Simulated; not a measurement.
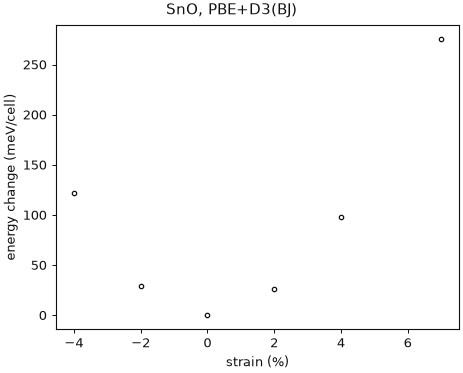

The figure shows the energy change against strain for SnO (a slab or sheet, periodic in two directions).

Cell as given: a = 3.821 Å, b = 3.821 Å, c = 30.635 Å, α = 90.00°, β = 90.00°, γ = 90.00°; 4 atoms.

Calculation: a free-standing sheet under strain in its plane, atoms relaxed at each strain, energy counts from the given unstrained cell, the sheet is isolated along c, plane waves with PAW datasets, Γ-centred k mesh. Level: PBE with D3(BJ), no spin polarisation.

wave cutoff 420 eV; k mesh 6×6×1; occupations Gaussian; smearing width 0.02 eV; boundary isolated; strain kind biaxial.

Tabulate the plotted points.

```
strain (%)  energy change (meV/cell)
        -4                       122
        -2                        29
         0                         0
         2                        26
         4                        98
         7                       275
```

Keep in mind: structure snapped to symmetry; xc potential rough in thin density.

Wall time of the runs with 4 atoms in the input: PBE+D3(BJ) cell relaxation, 27 s on 2 threads of Intel Xeon 6975P-C (Granite Rapids); PBE+D3(BJ) relaxation (5 runs), 36 to 46 s each on 2 threads of Arm Neoverse N1. Each time covers all that its run computed. The hosts were shared with other jobs. The program was a development build.
